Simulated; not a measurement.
# Cd (Cadmium) (P6_3/mmc): single point with B3LYP+D3(BJ)

Aim: the single point of Cd (Cadmium) with B3LYP+D3(BJ).

All numbers are computed with an electronic-structure code; they aren't measurements. Logs are shortened: lines on timing, memory, paths and dates and some standing lists are left out, and cuts for length are marked.

## (1) The structure

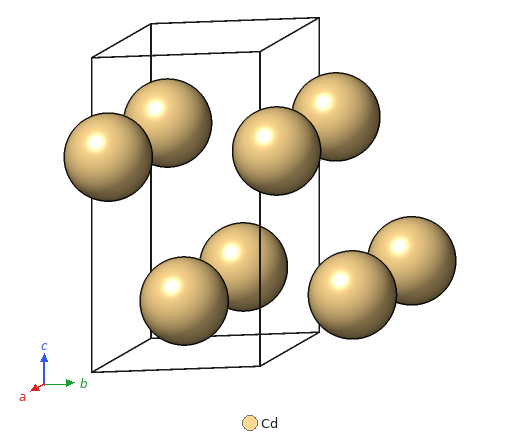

The structure, seen slightly off an axis (cadmium orange).

## (2) Single point, B3LYP+D3(BJ)

input.yaml

```yaml
crystal:
  lattice:
    - [2.97887, 0.0, 0.0]
    - [-1.489435, 2.5797770946, 0.0]
    - [0.0, 0.0, 5.61765]
  atoms:
    - { symbol: Cd, position: [0.6666666667, 0.3333333333, 0.75] }
    - { symbol: Cd, position: [0.3333333333, 0.6666666667, 0.25] }
hamiltonian:
  xc: b3lyp
  pseudopotentials: { kind: paw }
  dispersion: d3bj
kpoints:
  mp_grid: { grid: [5, 5, 3] }
scf:
  occupations: { method: gaussian, width: 0.1 }
output:
  forces: true
  stress: true
  eigenvalues: true
```

Potentials or basis: built-in PAW.

Started as:

```
$ dft run input.yaml --threads 2 --pin off --max-ram 5632MiB --backend cpu --events-out ev --progress --plain --runs-dir out
```

Standard output:

```text
Warning: output.stress: scf.convergence.dr2_threshold = 1e-7 eV (the SCF's general default) is looser than the 2e-10 eV advised for a printed stress (1e-10 eV for each atom of the cell: 2). What an SCF threshold leaves in a stress goes as its square root, and in the free energy as the threshold itself, and one threshold admits the most on a small cell: of the crystals measured, under no hybrid functional and no lock of the moments, on runs that ended without the residual-converged pass, on stresses that held no estimate of that error, the worst erred by over 100 MPa in a component at 1e-7 eV an atom and by under 5 at 1e-10. Set scf.convergence.dr2_threshold to 2e-10 eV or tighter. The threshold is an SCF's pass mark: one that does not reach it within its budget of iterations ends unconverged, or closes short of it on a stop that the run arms, and scf.convergence.dr2_threshold's page says what that costs each kind of run
Warning: output.stress: scf.exx.energy_threshold = 1e-6 eV is looser than the 2e-8 eV advised for a stress under a hybrid functional (1e-8 eV for each atom of the cell: 2). Every SCF of the exchange loop can meet its threshold on dr2 while the loop round them stops early: no threshold on dr2 bounds what that leaves in the stress. Set scf.exx.energy_threshold to 2e-8 eV or tighter. The threshold is the loop's pass mark: a loop that does not reach it within its budget of cycles ends unconverged, and scf.exx.energy_threshold's page has the law
Warning: RAYON_NUM_THREADS=2 ignored (pool sized by the plan → 2); use --threads N
Engine: dft, x86_64-unknown-linux-gnu
Pseudopotentials: kind: paw
Pseudopotential: Cd, paw, valence charge 20, recommended cutoff 420 eV (normal), Cd.paw
Functional definition: B3LYP
  parameter a0 = 0.2
  parameter ax = 0.72
  parameter ac = 0.81
  exchange = (1 - a0 - ax)*slater_x + ax*b88_x + a0*exact_x
  correlation = (1 - ac)*vwn_rpa_c + ac*lyp_c
Crystal: 2 atoms, lattice volume = 43.171 Å³
Basis set: ecut = 420 eV, 835 PW (Γ), exchange–correlation on 40×40×80 points (8 copies of the dense FFT grid, shifted against one another)
Bands: 24, of which v1, the nominal top of the filled ones, is band 20 counted from 1 (19 counted from 0)
Symmetry: 24 space group operations
Space group: P63/mmc (ITA 194), of the structure as read, at distance tolerance 3.5e-5 Å
k-points: 10 of 75
Non-local potential: Cd, projectors of the file, l = 0: 3, l = 1: 2, l = 2: 2, l = 3: 1
PAW form: soft (Blöchl's): semilocal exchange-correlation on the pseudo side does not see the compensation charge
PAW frozen core: Cd, regenerated for the run's functional, and the local potential with it (the file was generated under x = pbe(κ = 0.804, μ = 0.2195149727645171), c = pbe(β = 0.06672455060314922))
PAW one-centre angular grid: Cd, 590 points (default); XC on 64 Gauss nodes
Initial density: superposition of atomic densities (neutral atoms: chi_scale 0, normalization atom), corrected by the library's trained network
Initial wavefunctions: pseudopotential atomic-orbital guess
Functional: x = 0.1 slater + 0.9 b88, c = 0.19 vwn_rpa + 0.81 lyp, warm-up for x = 0.08 slater + 0.72 b88 + 0.2 exact, c = 0.19 vwn_rpa + 0.81 lyp
SCF iter   1: F=—  HF=-16532.392940 eV  |F-HF|=—  |Δ(HF+E_count)|=         —  Δρ=5.09e-3  dr2=5.95e-3  ethr=1.77e-3  ⟨swp⟩=9.0  Hψ=1003  notcnv=0
preconditioner: auto → none  [insulator: Δε(μ)=0.606 eV  Ē_g=13.395 eV  σ=0.100 eV  W_gap=0.92  n_scr=22 (ndim 8)  ℏωp=27.7 eV  f_vac=0.000  D(μ)=0.74/eV (n_scr^D=2)]
SCF iter   2: F=—  HF=-16532.394412 eV  |F-HF|=—  |Δ(HF+E_count)|=   1.47e-3  Δρ=2.50e-3  dr2=1.47e-3  ethr=1.49e-5  ⟨swp⟩=3.1  Hψ=470  notcnv=0  defer=2
SCF iter   3: F=—  HF=-16532.395187 eV  |F-HF|=—  |Δ(HF+E_count)|=   7.76e-4  Δρ=6.98e-4  dr2=1.50e-4  ethr=3.67e-6  ⟨swp⟩=3.0  Hψ=560  notcnv=0
iter 4 solved again at ethr=1.70e-8 eV; its pass at ethr=3.74e-7 eV (dr2=6.81e-6 eV) is discarded
SCF iter   4: F=—  HF=-16532.395137 eV  |F-HF|=—  |Δ(HF+E_count)|=   5.01e-5  Δρ=1.69e-4  dr2=6.76e-6  ethr=1.70e-8  ⟨swp⟩=2.0  Hψ=982  notcnv=0
SCF iter   5: F=—  HF=-16532.395142 eV  |F-HF|=—  |Δ(HF+E_count)|=   4.51e-6  Δρ=8.72e-5  dr2=2.21e-6  ethr=1.69e-8  ⟨swp⟩=3.7  Hψ=600  notcnv=0
SCF iter   6: F=—  HF=-16532.395141 eV  |F-HF|=—  |Δ(HF+E_count)|=   8.15e-7  Δρ=2.06e-5  dr2=1.22e-7  ethr=5.51e-9  ⟨swp⟩=3.0  Hψ=542  notcnv=0
SCF iter   7: F=—  HF=-16532.395141 eV  |F-HF|=—  |Δ(HF+E_count)|=   4.59e-8  Δρ=2.10e-6  dr2=1.25e-9  ethr=3.05e-10  ⟨swp⟩=3.1  Hψ=543  notcnv=0
SCF iter   8: F=-16532.395141 eV  HF=-16532.395141 eV  |F-HF|=1.09e-11  |Δ(HF+E_count)|=  4.55e-10  Δρ=1.61e-7  dr2=7.42e-12  ethr=3.12e-12  ⟨swp⟩=3.1  Hψ=570  notcnv=0
SCF 1 converged in 8 iterations: F = -16532.395141 eV  dr2 = 7.42e-12
Initial density: handed on by an earlier stage of this run
Initial wavefunctions: those handed on with the density
Functional: x = 0.08 slater + 0.72 b88 + 0.2 exact, c = 0.19 vwn_rpa + 0.81 lyp
Frozen-core exchange: fock
iter 1 solved again at ethr=3.33e-5 eV; its pass at ethr=1.00e-1 eV (dr2=1.33e-2 eV) is discarded
SCF iter   1: F=—  HF=-16538.016251 eV  |F-HF|=—  |Δ(HF+E_count)|=         —  Δρ=6.60e-3  dr2=1.51e-2  ethr=3.33e-5  ⟨swp⟩=4.2  Hψ=1074  notcnv=0
preconditioner: auto → none  [insulator: Δε(μ)=1.106 eV  Ē_g=15.713 eV  σ=0.100 eV  W_gap=0.94  n_scr=22 (ndim 8)  ℏωp=27.7 eV  f_vac=0.000  D(μ)=0.79/eV (n_scr^D=2)]
SCF iter   2: F=—  HF=-16538.016828 eV  |F-HF|=—  |Δ(HF+E_count)|=   5.77e-4  Δρ=2.48e-3  dr2=7.52e-4  ethr=3.33e-5  ⟨swp⟩=3.0  Hψ=561  notcnv=0
SCF iter   3: F=—  HF=-16538.017330 eV  |F-HF|=—  |Δ(HF+E_count)|=   5.02e-4  Δρ=1.07e-3  dr2=1.63e-4  ethr=1.62e-6  ⟨swp⟩=3.0  Hψ=476  notcnv=0
SCF iter   4: F=—  HF=-16538.017446 eV  |F-HF|=—  |Δ(HF+E_count)|=   1.16e-4  Δρ=4.30e-4  dr2=6.15e-5  ethr=3.37e-7  ⟨swp⟩=3.1  Hψ=662  notcnv=0
SCF iter   5: F=—  HF=-16538.017459 eV  |F-HF|=—  |Δ(HF+E_count)|=   1.28e-5  Δρ=1.79e-4  dr2=1.45e-5  ethr=1.31e-7  ⟨swp⟩=3.9  Hψ=661  notcnv=0
SCF iter   6: F=-16538.017464 eV  HF=-16538.017466 eV  |F-HF|=1.42e-6  |Δ(HF+E_count)|=   6.55e-6  Δρ=7.08e-5  dr2=2.83e-6  ethr=2.64e-8  ⟨swp⟩=3.2  Hψ=545  notcnv=0
SCF 2 stopped early in 6 iterations: F = -16538.017464 eV  dr2 = 2.83e-6
hybrid outer 1: dexx = +8.030e-3 eV, tail = 2.41e-5 eV
Frozen-core exchange: fock
SCF iter   1: F=—  HF=-16538.017552 eV  |F-HF|=—  |Δ(HF+E_count)|=         —  Δρ=5.55e-5  dr2=8.02e-7  ethr=3.01e-7  ⟨swp⟩=4.7  Hψ=577  notcnv=0
preconditioner: auto → none  [insulator: Δε(μ)=1.075 eV  Ē_g=15.636 eV  σ=0.100 eV  W_gap=0.88  n_scr=22 (ndim 8)  ℏωp=27.7 eV  f_vac=0.000  D(μ)=0.72/eV (n_scr^D=2)]
SCF iter   2: F=—  HF=-16538.017553 eV  |F-HF|=—  |Δ(HF+E_count)|=   1.08e-6  Δρ=2.34e-5  dr2=2.63e-7  ethr=9.21e-10  ⟨swp⟩=3.6  Hψ=654  notcnv=0
SCF iter   3: F=—  HF=-16538.017554 eV  |F-HF|=—  |Δ(HF+E_count)|=   6.19e-7  Δρ=1.60e-5  dr2=1.22e-7  ethr=2.23e-10  ⟨swp⟩=4.1  Hψ=615  notcnv=0
SCF iter   4: F=-16538.017554 eV  HF=-16538.017554 eV  |F-HF|=1.42e-9  |Δ(HF+E_count)|=   1.36e-8  Δρ=3.54e-6  dr2=9.20e-9  ethr=2.23e-10  ⟨swp⟩=3.3  Hψ=559  notcnv=0
SCF 3 converged in 4 iterations: F = -16538.017554 eV  dr2 = 9.20e-9
  Residual-converged pass: ⟨swp⟩=2.1  Hψ=441  notcnv=0  max |occ|·‖R‖ = 2.4e-6 eV (tolerance 2.4e-6 eV)  dr2=9.23e-9  dr2_onsite=4.36e-10  max |Δocc| = 3.0e-12
hybrid outer 2: dexx = +4.209e-6 eV, tail = 3.32e-8 eV, Δε = 6.04e-3 eV (about 3.00e-4 eV left of the loop's levels)
hybrid SCF converged: 2 outer / 10 inner (+8 warm-up), last move |dexx| = 4.21e-6 eV, tail = 3.32e-8 eV
Stability not checked: this state was not tested for a lower state beside it, because the functional holds exact exchange (a hybrid, or Hartree-Fock), whose exchange loop this test does not read (fock_operator; see scf.lower_state_search)
Free energy (F): -16538.017554 eV
Frozen-core exchange: fock
Harris-Foulkes:  -16538.017554 eV  (|F-HF|=1.42e-9)
Internal energy: -16538.014028 eV  (E = F + TS)
E sigma→0 (E₀):  -16538.015791 eV
Entropy (-TS):   -0.003526 eV (-1.763 meV/atom)
Fermi energy:    14.047411 eV
--- Per-component energies (eV) ---
  E_band       = -885.001897
  E_kinetic    = 1013.613821
  E_local      = -5884.089573  (includes V_loc(G=0)·N_el)
  E_nonlocal   = 61.748134
  E_hartree    = 2775.464685
  E_xc         = -289.586937
  E_vxc        = -361.108143  (∫ρ·V_xc dr)
  E_exx        = -153.907424  (= α·E_x^exact, valence–valence)
  E_paw        = -8104.133760  (= ΣΔE_a)
  E_vpaw       = -958.283460  (= ΣTr[D̂ρ^β])
  E_aug_tail   = 0.000028  (compensation charges beyond the density's cutoff)
  E_ewald      = -5954.632409
  E_disp       = -1.753689  (pairwise vdW)
  E_core_change = -0.736906  (= ΣΔE_core)
  E_smearing   = -0.003526  (= −TS)
  E_closure    = 0.000000  (closes the sum)
  Σ components = -16538.017554   (vs F -16538.017554, Δ=0.00e0)
--- Forces (eV/Å), atoms counted from 1 ---
  atom   1  Cd    -0.00000000    -0.00000000    -0.00000000
  atom   2  Cd     0.00000000     0.00000000     0.00000000
  max |Σ_I F_I| component: 0.00e0 eV/Å
--- Stress (GPa, compression-positive) ---
        2.476102       0.000000       0.000000
        0.000000       2.476102       0.000000
        0.000000       0.000000      -6.407963
  P = ⅓ Tr σ = -0.4853 GPa (-4.853 kbar)
--- Band table (eV; the first three rows and the last of 10) ---
  k-point 0: bands = ["-93.1099", "-93.1084", "-53.0819", "-53.0608", "-53.0311", "-53.0311", "-53.0296", "-53.0296", "3.2293", "3.4739", "3.8275", "3.8275", "3.8785", "3.8785", "4.3587", "4.3587", "4.6211", "4.6211", "4.7618", "11.1826", "11.4552", "26.2219", "29.8341", "30.6178"]
  k-point 1: bands = ["-93.1094", "-93.1088", "-53.0769", "-53.0659", "-53.0307", "-53.0307", "-53.0299", "-53.0299", "3.2936", "3.4177", "3.8264", "3.8264", "3.8536", "3.8536", "4.4393", "4.4393", "4.5694", "4.5694", "5.4981", "7.6822", "16.5772", "22.0689", "29.8947", "30.4293"]
  k-point 2: bands = ["-93.1081", "-93.1070", "-53.0780", "-53.0602", "-53.0515", "-53.0493", "-53.0368", "-53.0341", "3.3922", "3.6302", "3.7485", "3.9526", "4.0375", "4.1810", "4.2199", "4.2495", "4.2798", "4.6216", "5.9044", "11.9536", "13.0756", "23.5705", "27.1130", "27.3665"]
  k-point 9: bands = ["-93.1042", "-93.1041", "-53.0835", "-53.0824", "-53.0654", "-53.0630", "-53.0580", "-53.0562", "3.4939", "3.5041", "3.6487", "3.6801", "3.9541", "4.2638", "4.4409", "4.4926", "4.6134", "4.6697", "13.8764", "13.8858", "16.4386", "16.5689", "19.8713", "21.6947"]
```

Run time: 23 s. Hardware: 2 threads of AMD EPYC (Zen 3), shared host; peak memory 0.66 GiB.

What came out:

```
Free energy            : -16538.0176 eV
Pressure               : -0.5 GPa
Band gap on the k mesh : none (metal or under the smearing width)
```

Stress tensor (GPa, compression positive):
```
 2.48  0.00  0.00
 0.00  2.48  0.00
 0.00  0.00 -6.41
```

Levels at points of the mesh, in eV from the Fermi level:
```csv
k point,band 17,band 18,band 19,band 20,band 21,band 22,band 23,band 24
"(0.00, 0.00, 0.00)",-9.43,-9.43,-9.29,-2.86,-2.59,12.17,15.79,16.57
```

Caveat: the k mesh is coarse (spacing up to 0.49 Å⁻¹), so the values aren't converged, least of all with exact exchange; the thresholds are loose for stress.
